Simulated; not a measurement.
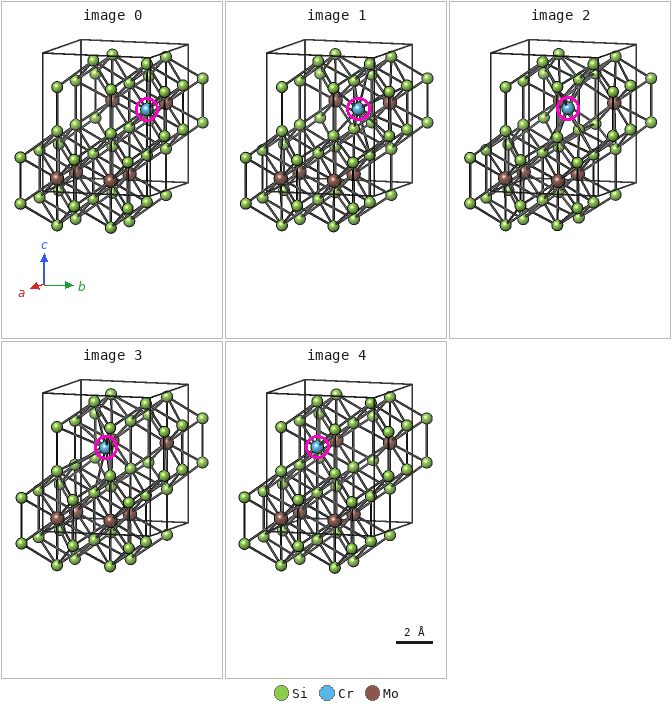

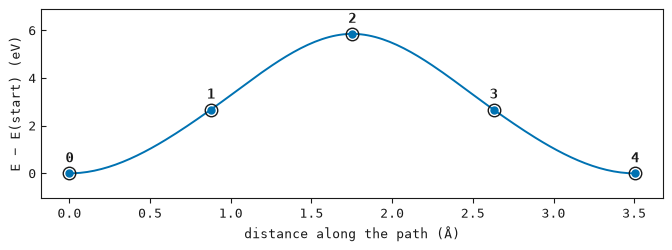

NEB run on a defect cell of composition CrSi16Mo6 (23 atoms in the cell). Images are numbered from 0 (start) to 4 (end). The picture is a ball-and-stick view of the simulation cell (origin moved), seen slightly off an axis. The moving atom is ringed, with any periodic copies. Bonds to atoms that aren't drawn are left out.

All numbers below come from DFT PBE, scalar-relativistic, plane waves, PAW. Settings: plane-wave cutoff 420 eV; k-point mesh 4 × 4 × 3; Gaussian smearing 0.1 eV; 3 movable images; climbing image.

> Describe the mechanism and the energy profile.

The two ends have the same energy, and the highest point, image 2, lies 5.86 eV above the start. The Cr atom travels furthest, 3.22 Å from end to end, along −b, on a straight line. At the highest image its nearest neighbour (Si) is 2.31 Å away, against 2.57 Å at the start, and the surrounding atoms stand up to 0.31 Å off the mean of their end positions. The band converged in 5 iterations, with a climbing image at the top.

Limits of the set-up: the periodic images lie only 6.4 Å apart, so the values are limited by the cell's size.

The run took 10 min on 4 threads of Arm Neoverse V1 (shared host), peak memory 2.9 GiB.
